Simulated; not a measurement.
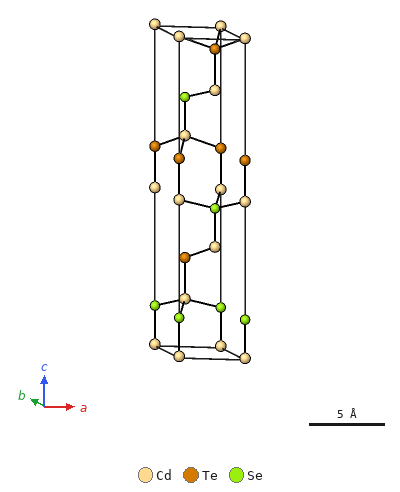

**Figure 1.** The structure (ball-and-stick view of the cell 3 times as large as that of the calculation, set on its symmetry axes, seen slightly off an axis). Near neighbours in the crystal (not all of them lie inside the picture): Cd has 1 Se at 2.65 Å and 3 Te at 2.80 Å; Cd has 3 Se at 2.71 Å and 1 Te at 2.84 Å; Te has 4 Cd at 2.80 to 2.84 Å; Se has 4 Cd at 2.65 to 2.71 Å.

## Cd₂TeSe: band-structure calculation (part 1 of 2)

- system: Cd₂TeSe (R3m, 4 atoms in the cell)
- method: DFT, HSE06, plane waves, PAW, no spin polarisation (unnamed code)

The structure derives from a Materials Project entry. The geometry comes from this level: r2SCAN (a point of a series of strains).

**What the program printed**
```
Warning: output.stress: scf.convergence.dr2_threshold = 1e-7 eV (the SCF's general default) is looser than the 4e-10 eV advised for a printed stress (1e-10 eV for each atom of the cell: 4). What an SCF threshold leaves in a stress goes as its square root, and in the free energy as the threshold itself, and one threshold admits the most on a small cell: of the crystals measured, under no hybrid functional and no lock of the moments, on runs that ended without the residual-converged pass, on stresses that held no estimate of that error, the worst erred by over 100 MPa in a component at 1e-7 eV an atom and by under 5 at 1e-10. Set scf.convergence.dr2_threshold to 4e-10 eV or tighter. The threshold is an SCF's pass mark: one that does not reach it within its budget of iterations ends unconverged, or closes short of it on a stop that the run arms, and scf.convergence.dr2_threshold's page says what that costs each kind of run
Warning: output.stress: scf.exx.energy_threshold = 1e-6 eV is looser than the 4e-8 eV advised for a stress under a hybrid functional (1e-8 eV for each atom of the cell: 4). Every SCF of the exchange loop can meet its threshold on dr2 while the loop round them stops early: no threshold on dr2 bounds what that leaves in the stress. Set scf.exx.energy_threshold to 4e-8 eV or tighter. The threshold is the loop's pass mark: a loop that does not reach it within its budget of cycles ends unconverged, and scf.exx.energy_threshold's page has the law
basis.fft_grid_basis auto: the FFT boxes are laid along the combinations [[1, -1, 0], [0, 1, 0], [0, -1, 1]] of the cell's own vectors, 4.491, 7.775 and 4.491 Å long. The dense box has 32×54×32 points. Along the cell's own vectors, as sized, it would have 54×54×54, 2.85 times as many. Of the 6 symmetry operations that the crystal satisfies within crystal.symmetry.tolerance (time reversal apart; of a slab, those that keep its plane) the dense box along the cell's own vectors carries 6, and the one as laid loses 4 of those. basis.fft_grid_basis: typed keeps the cell's own vectors: state it where this run's energies or levels are differenced outside the engine with another run's, or held beside a run that keeps those vectors. Those combinations have planes normal to reciprocal vector 3, as the cell's own vectors have. Each planar average written beside output.write_density, output.write_potential has a row for each plane of the box: 32. The volumetric files lie along those combinations, not along the cell's own vectors: a cube or XSF file states them, and fields.json those of NumPy files.
scf.n_extra_bands = 5 over 36 filled bands (N_el = 72.0): the run solves 41 bands
Engine: dft, x86_64-unknown-linux-gnu
Pseudopotentials: kind: paw
Pseudopotential: Cd, paw, valence charge 20, recommended cutoff 420 eV (normal), Cd.paw
Pseudopotential: Te, paw, valence charge 16, recommended cutoff 420 eV (normal), Te.paw
Pseudopotential: Se, paw, valence charge 16, recommended cutoff 420 eV (normal), Se.paw
Functional definition: HSE06
  parameter a = 0.25
  parameter omega = 0.11/bohr
  exchange = pbe_x - a*pbe_x_sr(omega) + a*exact_x_sr(omega)
  correlation = pbe_c
davidson cushion auto → on  (no smearing: the cushion is to keep the highest requested band from converging to the state above it; pin scf.eigensolver.cushion to override)
Crystal: 4 atoms, lattice volume = 128.016 Å³
Basis set: ecut = 420 eV, 2467 PW (Γ), FFT grids on a1−a2, a2, −a2+a3, exchange–correlation on 64×108×64 points (8 copies of the dense FFT grid, shifted against one another)
Bands: 41, of which v1, the nominal top of the filled ones, is band 36 counted from 1 (35 counted from 0)
Symmetry: 6 space group operations
Space group: R3m (ITA 160), of the structure as read, at distance tolerance 5.0e-5 Å
k-points: 13 of 64 (time reversal used)
Non-local potential: Cd, projectors of the file, l = 0: 3, l = 1: 2, l = 2: 2, l = 3: 1
Non-local potential: Te, projectors of the file, l = 0: 2, l = 1: 2, l = 2: 2, l = 3: 2
Non-local potential: Se, projectors of the file, l = 0: 2, l = 1: 2, l = 2: 3, l = 3: 1
PAW form: soft (Blöchl's): semilocal exchange-correlation on the pseudo side does not see the compensation charge
PAW frozen core: Cd, regenerated for the run's functional, and the local potential with it (the file was generated under x = pbe(κ = 0.804, μ = 0.2195149727645171), c = pbe(β = 0.06672455060314922))
PAW frozen core: Te, regenerated for the run's functional, and the local potential with it (the file was generated under x = pbe(κ = 0.804, μ = 0.2195149727645171), c = pbe(β = 0.06672455060314922))
PAW frozen core: Se, regenerated for the run's functional, and the local potential with it (the file was generated under x = pbe(κ = 0.804, μ = 0.2195149727645171), c = pbe(β = 0.06672455060314922))
PAW one-centre angular grid: Cd, 590 points (default); XC on 64 Gauss nodes
PAW one-centre angular grid: Te, 590 points (default); XC on 64 Gauss nodes
PAW one-centre angular grid: Se, 590 points (default); XC on 64 Gauss nodes
Initial density: superposition of atomic densities (neutral atoms: chi_scale 0, normalization atom), corrected by the library's trained network
Initial wavefunctions: pseudopotential atomic-orbital guess
Functional: x = pbe(κ = 0.804, μ = 0.2195149727645171), c = pbe(β = 0.06672455060314922), warm-up for x = pbe(κ = 0.804, μ = 0.2195149727645171) + 0.25 (exact − pbe) at short range (hse, ω = 0.20786987370883472 Å⁻¹), c = pbe(β = 0.06672455060314922); HSE06 as pw.x's `hse` composes it (authors' and Libxc's form: `xc: wpbeh`)
SCF iter   1: F=—  HF=-28959.996397 eV  |F-HF|=—  |Δ(HF+E_count)|=         —  Δρ=1.26e-3  dr2=2.94e-3  ethr=1.77e-3  ⟨swp⟩=8.8  Hψ=2269  notcnv=0
preconditioner: auto → none  [insulator: Δε(μ)=0.198 eV  Ē_g=10.622 eV  n_scr=28 (ndim 8)  ℏωp=19.7 eV  f_vac=0.203]
iter 2 solved again at ethr=3.29e-7 eV; its pass at ethr=4.09e-6 eV (dr2=2.37e-4 eV) is discarded
SCF iter   2: F=—  HF=-28959.996393 eV  |F-HF|=—  |Δ(HF+E_count)|=   3.99e-6  Δρ=3.81e-4  dr2=2.36e-4  ethr=3.29e-7  ⟨swp⟩=2.6  Hψ=2938  notcnv=0
SCF iter   3: F=—  HF=-28959.996455 eV  |F-HF|=—  |Δ(HF+E_count)|=   6.22e-5  Δρ=1.59e-4  dr2=4.13e-5  ethr=3.28e-7  ⟨swp⟩=3.9  Hψ=1422  notcnv=0
SCF iter   4: F=—  HF=-28959.996503 eV  |F-HF|=—  |Δ(HF+E_count)|=   4.79e-5  Δρ=7.87e-5  dr2=9.37e-6  ethr=5.74e-8  ⟨swp⟩=4.0  Hψ=1380  notcnv=0
SCF iter   5: F=-28959.996523 eV  HF=-28959.996522 eV  |F-HF|=1.05e-6  |Δ(HF+E_count)|=   1.92e-5  Δρ=2.83e-5  dr2=2.25e-6  ethr=1.30e-8  ⟨swp⟩=4.0  Hψ=1467  notcnv=0
SCF 1 stopped early in 5 iterations: F = -28959.996523 eV  dr2 = 2.25e-6
  greatest PAW one-centre occupation: 1.000 electrons in one spin orbital (limit 2), on the Cd atom at site 0 (counted from 0), in its partial waves of l = 0
Initial density: handed on by an earlier stage of this run
Initial wavefunctions: those handed on with the density
Functional: x = pbe(κ = 0.804, μ = 0.2195149727645171) + 0.25 (exact − pbe) at short range (hse, ω = 0.20786987370883472 Å⁻¹), c = pbe(β = 0.06672455060314922); HSE06 as pw.x's `hse` composes it (authors' and Libxc's form: `xc: wpbeh`)
Exchange kernel: α = 0.2500, screened, ω = 0.2079 Å⁻¹, Wigner–Seitz truncation, v(0) = 1042.5949 eV·Å³, q-mesh 4×4×4, nearest image of the exchange supercell L = 17.96 Å, pair-density grid 27×50×27, without the augmentation charges, whose exchange is taken in its separable form by FFT convolution over the k-point mesh (the finest that the files' search goes to), smooth part of the exact exchange by density-matrix convolution
Frozen-core exchange: fock
SCF iter   1: F=—  HF=-28973.652657 eV  |F-HF|=—  |Δ(HF+E_count)|=         —  Δρ=5.85e-3  dr2=3.48e-2  ethr=3.13e-8  ⟨swp⟩=8.5  Hψ=3182  notcnv=0
preconditioner: auto → none  [insulator: Δε(μ)=0.981 eV  Ē_g=12.462 eV  n_scr=28 (ndim 8)  ℏωp=19.7 eV  f_vac=0.202]
SCF iter   2: F=—  HF=-28973.639824 eV  |F-HF|=—  |Δ(HF+E_count)|=   1.28e-2  Δρ=2.19e-3  dr2=4.15e-3  ethr=3.13e-8  ⟨swp⟩=5.0  Hψ=2450  notcnv=0
SCF iter   3: F=—  HF=-28973.657012 eV  |F-HF|=—  |Δ(HF+E_count)|=   1.72e-2  Δρ=1.52e-3  dr2=1.86e-3  ethr=3.13e-8  ⟨swp⟩=5.1  Hψ=2389  notcnv=0
SCF iter   4: F=—  HF=-28973.656686 eV  |F-HF|=—  |Δ(HF+E_count)|=   3.26e-4  Δρ=4.64e-4  dr2=1.78e-4  ethr=3.13e-8  ⟨swp⟩=4.0  Hψ=1935  notcnv=0
SCF iter   5: F=—  HF=-28973.657030 eV  |F-HF|=—  |Δ(HF+E_count)|=   3.44e-4  Δρ=1.51e-4  dr2=4.01e-5  ethr=3.13e-8  ⟨swp⟩=4.2  Hψ=1770  notcnv=0
SCF iter   6: F=-28973.657017 eV  HF=-28973.657019 eV  |F-HF|=2.43e-6  |Δ(HF+E_count)|=   1.12e-5  Δρ=3.42e-5  dr2=3.17e-6  ethr=3.13e-8  ⟨swp⟩=3.0  Hψ=1351  notcnv=0
SCF 2 stopped early in 6 iterations: F = -28973.657017 eV  dr2 = 3.17e-6
  Residual-converged pass: ⟨swp⟩=4.0  Hψ=1779  notcnv=0  max |occ|·‖R‖ = 5.6e-6 eV (tolerance 6.7e-6 eV)  dr2=3.26e-6  dr2_onsite=2.91e-7  max |Δocc| = 0.0e0
  greatest PAW one-centre occupation: 1.001 electrons in one spin orbital (limit 2), on the Cd atom at site 1 (counted from 0), in its partial waves of l = 1
hybrid outer 1: dexx = +2.021e-2 eV, tail = 1.43e-4 eV
Exchange kernel: α = 0.2500, screened, ω = 0.2079 Å⁻¹, Wigner–Seitz truncation, v(0) = 1042.5949 eV·Å³, q-mesh 4×4×4, nearest image of the exchange supercell L = 17.96 Å, pair-density grid 27×50×27, without the augmentation charges, whose exchange is taken in its separable form by FFT convolution over the k-point mesh (the finest that the files' search goes to), smooth part of the exact exchange by density-matrix convolution
Frozen-core exchange: fock
SCF iter   1: F=—  HF=-28973.657371 eV  |F-HF|=—  |Δ(HF+E_count)|=         —  Δρ=4.58e-5  dr2=1.55e-6  ethr=9.95e-7  ⟨swp⟩=3.2  Hψ=1216  notcnv=0
preconditioner: auto → none  [insulator: Δε(μ)=1.036 eV  Ē_g=12.413 eV  n_scr=28 (ndim 8)  ℏωp=19.7 eV  f_vac=0.205]
SCF iter   2: F=—  HF=-28973.657372 eV  |F-HF|=—  |Δ(HF+E_count)|=   8.94e-7  Δρ=2.04e-5  dr2=5.09e-7  ethr=2.01e-9  ⟨swp⟩=4.1  Hψ=1924  notcnv=0
SCF iter   3: F=—  HF=-28973.657372 eV  |F-HF|=—  |Δ(HF+E_count)|=   1.06e-7  Δρ=9.31e-6  dr2=1.26e-7  ethr=5.57e-10  ⟨swp⟩=3.0  Hψ=1392  notcnv=0
SCF iter   4: F=—  HF=-28973.657373 eV  |F-HF|=—  |Δ(HF+E_count)|=   6.18e-7  Δρ=5.13e-6  dr2=6.29e-8  ethr=6.13e-11  ⟨swp⟩=5.4  Hψ=1907  notcnv=0
SCF iter   5: F=—  HF=-28973.657373 eV  |F-HF|=—  |Δ(HF+E_count)|=   1.80e-8  Δρ=2.08e-6  dr2=2.69e-8  ethr=6.13e-11  ⟨swp⟩=3.9  Hψ=1612  notcnv=0
SCF iter   6: F=—  HF=-28973.657373 eV  |F-HF|=—  |Δ(HF+E_count)|=   6.49e-9  Δρ=5.20e-7  dr2=7.60e-10  ethr=3.30e-11  ⟨swp⟩=3.2  Hψ=1288  notcnv=0
SCF iter   7: F=-28973.657373 eV  HF=-28973.657373 eV  |F-HF|=3.27e-10  |Δ(HF+E_count)|=   4.36e-9  Δρ=4.08e-7  dr2=4.16e-10  ethr=2.86e-12 (applied; sched 1.00e-12)  ⟨swp⟩=6.4  Hψ=1613  notcnv=0
SCF 3 converged in 7 iterations: F = -28973.657373 eV  dr2 = 4.16e-10
  Residual-converged pass: ⟨swp⟩=3.0  Hψ=1218  notcnv=0  max |occ|·‖R‖ = 3.8e-7 eV (tolerance 4.0e-7 eV)  dr2=4.19e-10  dr2_onsite=4.19e-11  max |Δocc| = 0.0e0
```

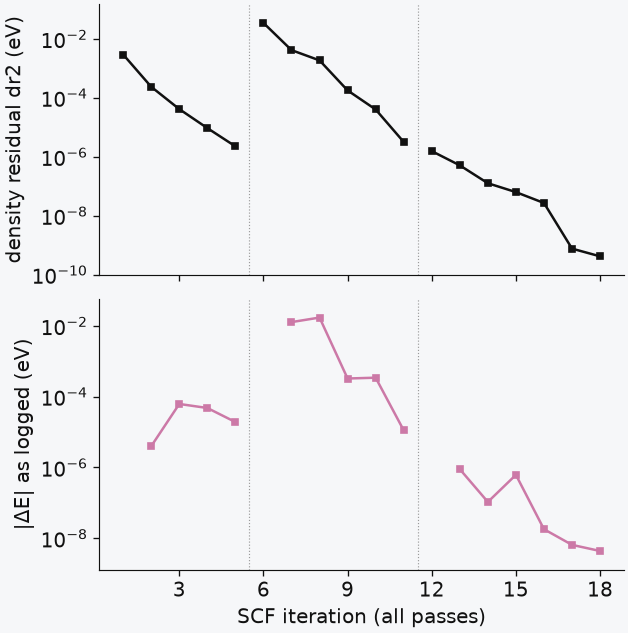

**Figure 2.** Convergence of the self-consistent field: density residual dr2 and size of the energy change against the SCF iteration. The run starts with a semilocal functional; after that each stretch between dotted lines is one SCF of the hybrid functional between two exact rebuilds of the exchange operator by the outer loop. Early passes are stopped at a loose threshold. The passes take 5, 6 and 7 iterations.

```
hybrid outer 2: dexx = +9.767e-7 eV, tail = 5.46e-8 eV, Δε = 3.84e-3 eV (about 1.20e-4 eV left of the loop's levels), ΔF = 5.23e-3 eV/Å (tail 9.52e-4)
the search or the solves at the SCF's close seem to have found levels that the self-consistency loop had missed (the run counts 1). By its estimate they hold under 1e-12 electrons; where the run keeps them, the occupations were computed again with them
NSCF: frozen V_eff on 8 k-points
hybrid SCF converged: 2 outer / 13 inner (+5 warm-up), last move |dexx| = 9.77e-7 eV, tail = 5.46e-8 eV
Stability not checked: this state was not tested for a lower state beside it, because the functional holds exact exchange (a hybrid, or Hartree-Fock), whose exchange loop this test does not read (fock_operator; see scf.lower_state_search)
Free energy (F): -28973.657373 eV
Frozen-core exchange: fock
Harris-Foulkes:  -28973.657373 eV  (|F-HF|=3.27e-10)
Internal energy: -28973.657373 eV  (E = F + TS)
E sigma→0 (E₀):  -28973.657373 eV
Fermi energy:    6.769518 eV
--- Per-component energies (eV) ---
  E_band       = -1900.109971
  E_kinetic    = 1309.268015
  E_local      = -11990.735938  (includes V_loc(G=0)·N_el)
  E_nonlocal   = -839.000818
  E_hartree    = 5857.414090
  E_xc         = -465.336872
  E_vxc        = -512.543871  (∫ρ·V_xc dr)
  E_exx        = -290.018459  (= α·E_x^exact, valence–valence)
  E_paw        = -14581.239565  (= ΣΔE_a)
  E_vpaw       = -1001.890045  (= ΣTr[D̂ρ^β])
  E_aug_tail   = -0.000815  (compensation charges beyond the density's cutoff)
  E_ewald      = -7971.551311
  E_core_change = -2.455700  (= ΣΔE_core)
  E_smearing   = -0.000000  (= −TS)
  E_closure    = -0.000000  (closes the sum)
  Σ components = -28973.657373   (vs F -28973.657373, Δ=0.00e0)
--- Forces (eV/Å), atoms counted from 1 ---
  atom   1  Cd     0.00000000     0.00000000    -0.00609915
  atom   2  Cd     0.00000000    -0.00000000     0.03253932
  atom   3  Te    -0.00000000     0.00000000    -0.00886890
  atom   4  Se    -0.00000000     0.00000000    -0.01748315
  max |Σ_I F_I| component: 8.81e-5 eV/Å
--- Stress (GPa, compression-positive) ---
        0.273460       0.000000       0.000000
        0.000000       0.273460       0.000000
        0.000000       0.000000       0.048986
  P = ⅓ Tr σ = 0.1986 GPa (1.986 kbar)
--- Band table (eV; the first three rows and the last of 13) ---
  k-point 0: bands = ["-100.5741", "-100.4213", "-60.3125", "-60.2944", "-60.2944", "-60.1473", "-60.1473", "-60.1323", "-43.9831", "-43.9831", "-43.9757", "-43.9748", "-43.9748", "-31.3559", "-31.3466", "-31.3466", "-31.3276", "-31.3276", "-6.9936", "-5.0776", "-2.8618", "-2.8618", "-2.8208", "-2.6992", "-2.6992", "-2.5891", "-2.5891", "-2.4549", "-2.4549", "-2.1681", "2.0016", "5.5240", "5.5240", "6.4649", "6.7695", "6.7695", "7.8049", "9.7553", "12.7021", "12.7021", "12.7401"]
  k-point 1: bands = ["-100.5741", "-100.4213", "-60.3125", "-60.2944", "-60.2943", "-60.1472", "-60.1472", "-60.1323", "-43.9832", "-43.9831", "-43.9757", "-43.9748", "-43.9748", "-31.3558", "-31.3467", "-31.3466", "-31.3276", "-31.3273", "-6.8839", "-4.9467", "-2.8072", "-2.7978", "-2.7426", "-2.6539", "-2.6393", "-2.5888", "-2.5625", "-2.4731", "-2.4524", "-2.0464", "2.3346", "3.8937", "4.4563", "5.1130", "5.8703", "6.1030", "9.7627", "10.9857", "11.8933", "12.6882", "13.6542"]
```

Run time: the HSE06 single point behind this (4 atoms in its input) took 52 s of wall time on 4 threads of AMD EPYC 9R45 (Zen 5), with a peak memory of 2.6 GiB. Command: `dft run input.yaml --threads 4 --pin off --max-ram 4608MiB --backend cpu --events-out ev --progress --plain --runs-dir out`. The host was shared, and the unnamed code was a development build.
